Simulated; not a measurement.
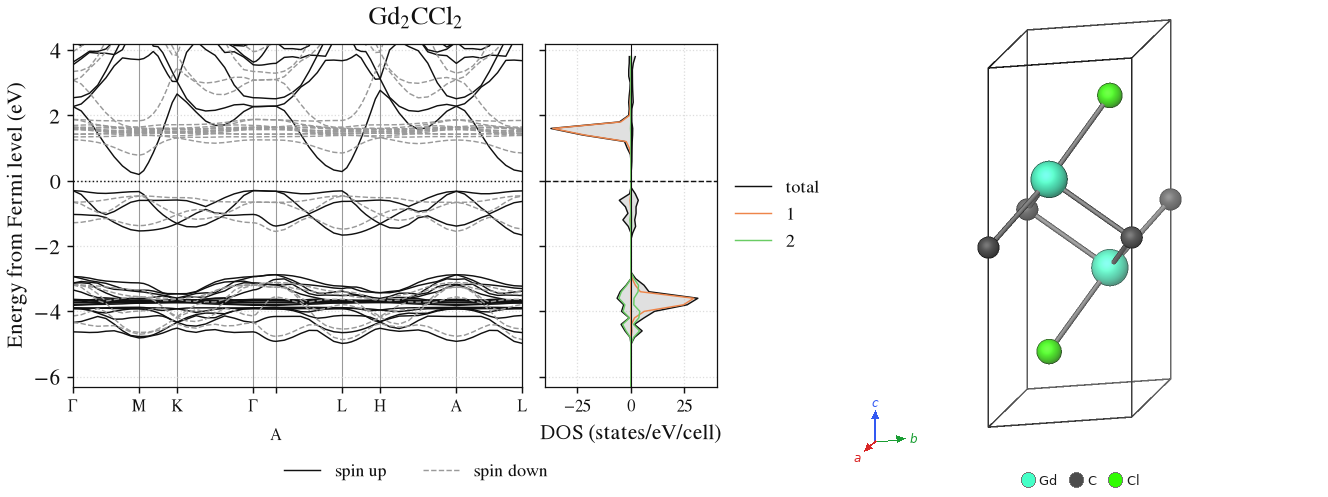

Band structure and density of states, beside the structure. Energies are counted from the Fermi level. The path runs straight from each named point to the next. The partial curves are projected on Löwdin-orthogonalised atomic shells. Spin-down states are drawn negative.

Structure: Gd2CCl2, space group P-3m1, 5 atoms in the cell.

DFT, PBE, PAW with the program's default frozen-core files, scalar-relativistic, spin-polarised, 11×11×4 k mesh, 420 eV cutoff, Fermi-Dirac smearing of 0.05 eV.

**The numbered curves are projections. Which is which? The candidates: Cl 3p, Gd 4f.**

1 is Gd 4f; 2 is Cl 3p.

**Is there a gap? Give its size, its kind and where the band edges lie.**

The bands leave a gap. The gap along this path is 0.49 eV, from the valence-band top at Γ to the conduction-band bottom at M; the smallest direct gap, at M, is only slightly larger at 0.52 eV. The top filled level has spin up and the bottom empty one spin up.

The open f shell can settle in other states than this one. Spin-orbit coupling is left out, which matters for Gd.

The run behind this (5 atoms in its input) took 66 s on 2 threads (processor not recorded). The program was a development build.
